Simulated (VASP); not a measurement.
# Rh: 7 runs along one coordinate

System: Rh (P6₃/mmc, 4 atoms in the cell).
Method: Kohn-Sham DFT of a periodic cell, PBEsol, VASP PAW PBE potentials, recommended, no spin polarisation (VASP 6.6.1).

The 7 runs differ only in the geometry, by an even scaling of the cell at fixed fractional positions. The structure derives from a Materials Project entry.

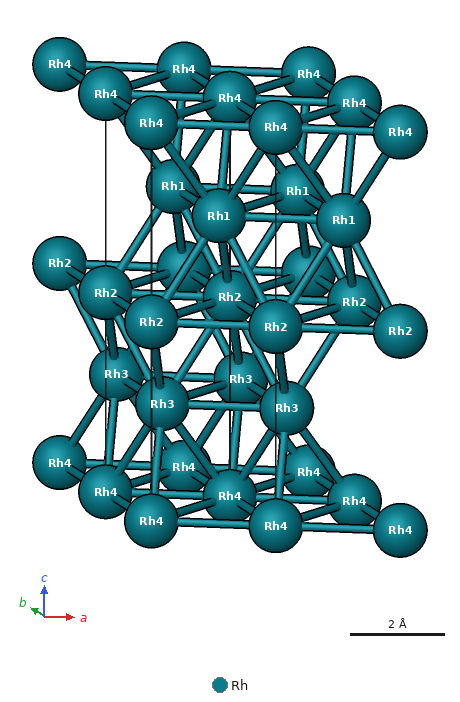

Figure 1. The structure of run 4 (ball-and-stick view of the cell of the calculation, repeated 2 × 2 × 1, seen slightly off an axis; atoms are numbered from 1 in the order of the input). An atom can appear more than once, as a periodic image.

**INCAR of run 4**
```
PREC = Accurate
ENCUT = 520
EDIFF = 1E-7
ISMEAR = -1
SIGMA = 0.05
LREAL = F
LASPH = T
NELM = 80
ALGO = Normal
ISIF = 2
LWAVE = F
LCHARG = F
GGA = PS
NBANDS = 38
```

**KPOINTS of run 4**
```
regular mesh
0
Gamma
  11 11 3
```

**POSCAR of run 4**
```
Rh
1.0
    2.6917446234      0.0000000000      0.0000000000
   -1.3458723117      2.3311192244      0.0000000000
    0.0000000000      0.0000000000      8.7980701300
Rh
4
Direct
    0.6666666667      0.3333333333      0.7500000000
    0.0000000000      0.0000000000      0.5000000000
    0.3333333333      0.6666666667      0.2500000000
    0.0000000000      0.0000000000      0.0000000000
```

Command:
```bash
cat potpaw_PBE.64/Rh_pv/POTCAR > POTCAR
mpirun -np 1 vasp_std > vasp.out
```

Run 2 differs from it as follows:
```diff
-    2.6917446234      0.0000000000      0.0000000000
-   -1.3458723117      2.3311192244      0.0000000000
-    0.0000000000      0.0000000000      8.7980701300
+    2.6553652365      0.0000000000      0.0000000000
+   -1.3276826182      2.2996137512      0.0000000000
+    0.0000000000      0.0000000000      8.6791627142
```

**Results, with one run withheld**

```tsv
run	volume per atom (Å³)	free energy per atom, from the lowest run given (meV)	pressure (GPa)
1	12.973	23.06	13.67
2	13.249	?	?
3	13.525	0.00	0.03
4	13.801	4.71	−5.61
5	14.078	18.54	−10.59
6	14.354	40.44	−14.97
7	14.630	69.41	−18.82
```

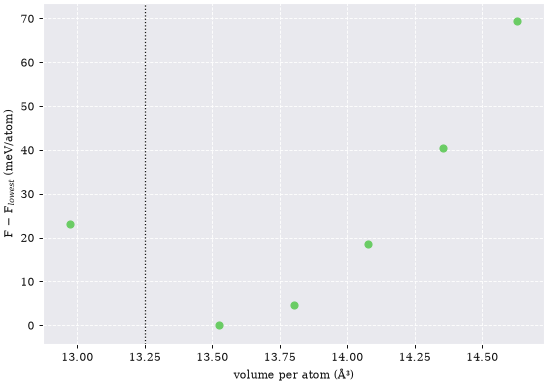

Figure 2. Free energy per atom of the runs given; the dotted line marks run 2.

Estimate the energy of run 2 from the others.

A cubic polynomial in V^(−2/3) (the Birch–Murnaghan form), fitted to the 6 runs given, misses them by at most 0.02 meV per atom. With x = V^(−2/3) − 0.17318 Å⁻², it reads F = 7.5686 − 5162 x + 8.7252e+05 x² + 2.885e+06 x³ (meV per atom). At run 2 it gives 5.67 meV per atom, and the run itself gives 5.66. The slope of the fit gives a pressure −dF/dV of 6.55 GPa there, and the run prints 6.43 GPa. The two needn't agree exactly: the fit is approximate, and the printed stress carries an error of its own. The fit has its minimum at 13.532 Å³ per atom, where V d²F/dV² gives 293 GPa. Cell shape and fractional positions are held, so this is the stiffness under even scaling; the relaxed bulk modulus wasn't computed.

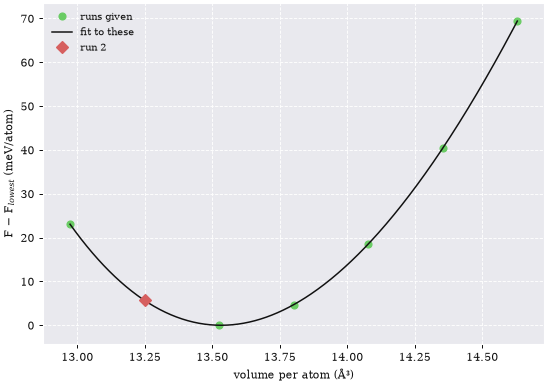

Figure 3. The fit and the withheld run.

**OSZICAR and lines of OUTCAR (run 2)**
```
N       E                     dE             d eps       ncg     rms          rms(c)
DAV:   1     0.772250012613E+03    0.77225E+03   -0.36640E+04  2472   0.184E+03
DAV:   2    -0.994673503315E+01   -0.78220E+03   -0.75984E+03  2540   0.579E+02
DAV:   3    -0.346902517522E+02   -0.24744E+02   -0.24158E+02  2672   0.113E+02
DAV:   4    -0.349207219412E+02   -0.23047E+00   -0.23032E+00  2690   0.111E+01
DAV:   5    -0.349247793134E+02   -0.40574E-02   -0.40573E-02  2726   0.148E+00    0.243E+01
DAV:   6    -0.325798254168E+02    0.23450E+01   -0.68669E+00  2654   0.201E+01    0.798E+00
DAV:   7    -0.324956453382E+02    0.84180E-01   -0.30529E-01  2732   0.439E+00    0.329E+00
DAV:   8    -0.325526327655E+02   -0.56987E-01   -0.69621E-01  2612   0.788E+00    0.329E+00
DAV:   9    -0.324657415030E+02    0.86891E-01   -0.30106E-01  2624   0.467E+00    0.675E-01
DAV:  10    -0.324651463533E+02    0.59515E-03   -0.48438E-03  2630   0.527E-01    0.445E-02
DAV:  11    -0.324651299423E+02    0.16411E-04   -0.11632E-04  2766   0.995E-02    0.229E-02
DAV:  12    -0.324651322289E+02   -0.22866E-05   -0.18857E-05  2678   0.497E-02    0.797E-03
DAV:  13    -0.324651314771E+02    0.75182E-06   -0.78933E-07  2662   0.992E-03    0.343E-03
DAV:  14    -0.324651307999E+02    0.67719E-06   -0.42547E-07  2278   0.689E-03    0.406E-04
DAV:  15    -0.324651307956E+02    0.43638E-08   -0.15798E-08  1372   0.115E-03
   1 F= -.32465131E+02 E0= -.32440861E+02  d E =-.485401E-01
[... from OUTCAR:]
  free energy    TOTEN  =       -32.46513080 eV
  energy without entropy =      -32.41659069  energy(sigma->0) =      -32.44086074
 E-fermi :  12.4704     XC(G=0): -14.4569     alpha+bet :-19.4938
  free  energy   TOTEN  =       -32.4651307956 eV
  energy  without entropy=      -32.4165906909  energy(sigma->0) =      -32.44086074
```

Wall time of the runs with 4 atoms in the input: PBEsol single point, 38 s; PBEsol equation of state (6 runs), 34 to 43 s each. They ran on one MPI rank of AMD EPYC 9R45 (Zen 5). Each time covers all that its run computed. The hosts were shared, so the times are rough.
